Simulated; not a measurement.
System: MgO (space group P6_3mc).

Method: plane-wave DFT, no spin polarisation; energies at scaled volumes of the given cell, shape and fractions fixed, counted from the fit's minimum, third-order Birch-Murnaghan fit. All runs: no spin polarisation.

- k mesh: 9×9×6
- occupations: Fermi–Dirac
- smearing width: 0.05 eV
- potentials: built-in PAW

Settings that differ: PBEsol: density cutoff 1680 eV, wave cutoff 420 eV; LDA: density cutoff 1680 eV, wave cutoff 420 eV; r2SCAN: density cutoff 2000 eV, wave cutoff 500 eV.

Describe the result: the energy against volume, with one curve for each functional. The cases: PBEsol; LDA; r2SCAN.

The fitted equilibrium volumes, smallest first, are LDA 11.400, r2SCAN 11.752, PBEsol 11.838 Å³/atom. The fitted bulk moduli, smallest first, are PBEsol 120.9, r2SCAN 127.1, LDA 131.0 GPa.

PBEsol:
```
volume (Å³/atom)  energy (meV/atom)
           11.10              19.57
           11.33               8.79
           11.57               2.43
           11.80               0.02
           12.04               1.28
           12.28               5.74
           12.51              13.20
```

LDA:
```
volume (Å³/atom)  energy (meV/atom)
           11.10               3.48
           11.33               0.17
           11.57               0.99
           11.80               5.49
           12.04              13.43
           12.28              24.30
           12.51              37.94
```

r2SCAN:
```
volume (Å³/atom)  energy (meV/atom)
           11.10              16.01
           11.33               6.34
           11.57               1.18
           11.80               0.09
           12.04               2.68
           12.28               8.61
           12.51              17.55
```

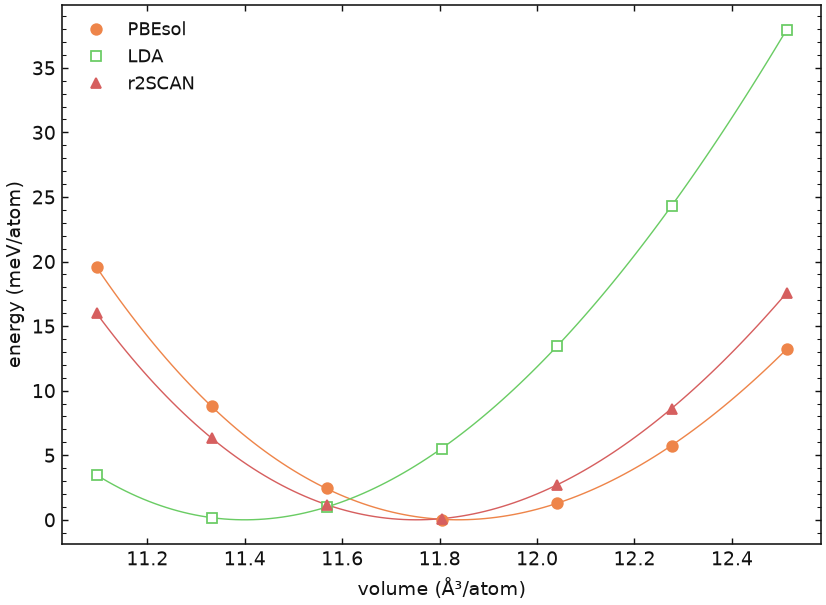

Note: the atomic fractions, and in a volume scan the shape, are frozen while scaling, which makes layered, chain and framework solids too stiff.

Wall time of the runs with 4 atoms in the input: LDA single point (7 runs), 2 to 3.5 s each; PBEsol single point (7 runs), 2 to 3.5 s each; r2SCAN single point (7 runs), 5.3 to 6.6 s each; LDA equation of state, 18 s; PBEsol equation of state, 20 s; r2SCAN equation of state, 41 s. They ran on one thread of Intel Xeon at 2.3 GHz. Each time covers all that its run computed. The hosts were shared, and the program was a development build.
